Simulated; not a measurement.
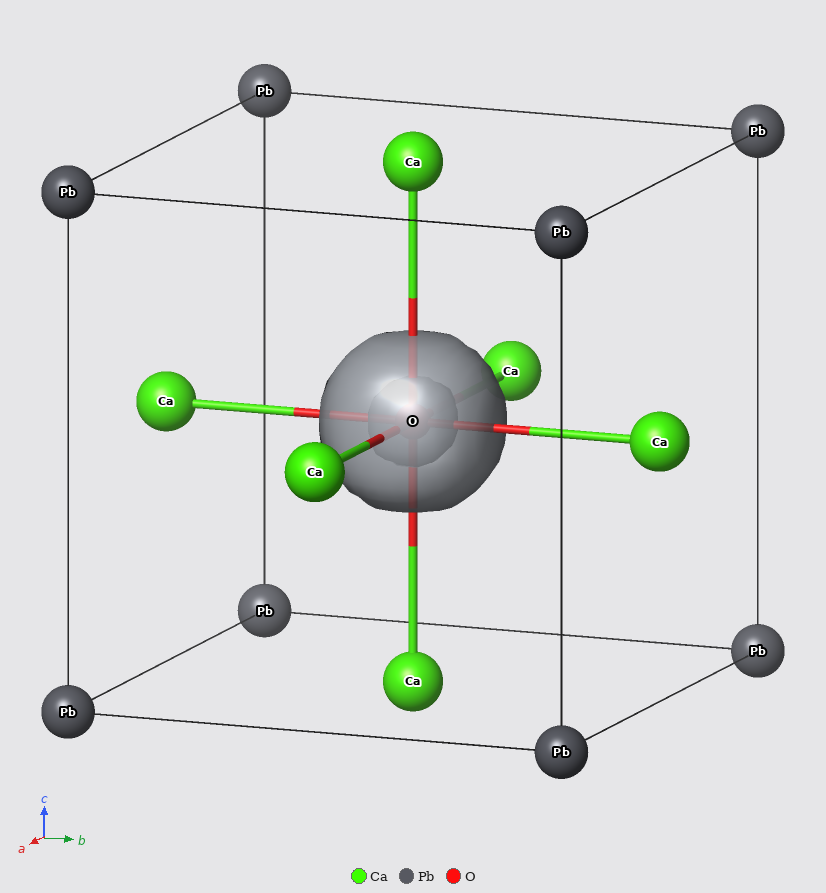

*Ca$_{3}$PbO. Isosurface of the ELF at 0.75 (grey), seen slightly off an axis. Core shells and regions of very low density are left out. Sticks mark near contacts.*

Space group Pm-3m; started from the measured structure prototype, which need not be the ambient phase; computed pressure about −4 GPa in this cell.

All numbers below come from DFT, LDA, plane waves, PAW.

Core electrons are frozen (PAW), and the valence fields are smoothed inside the atomic spheres.

### Where are the electrons localised?

The ELF exceeds this value in one region wrapped around O (its valence shell), counted in one cell of 5 atoms. Any copies at cell faces, edges or corners count once.

Values along the shortest contacts:
Ca–O (2.42 Å): the ELF peaks at about 0.80 in the valence shell of O, 0.7 Å from its nucleus, and is about 0.10 at the midpoint: a largely ionic contact. Ca–Pb (3.42 Å): the ELF peaks at about 0.50 in the valence shell of Pb, 1.5 Å from its nucleus, and drops to about 0.10 between the two atoms; no localised pair shows between them.

Cost: the LDA single point behind this (5 atoms in its input) took 4.3 s (wall time) on 4 threads of Intel Xeon at 2.5 GHz (Skylake/Cascade Lake), with a peak memory of 0.45 GiB. The host was shared with other jobs. The program was a development build.
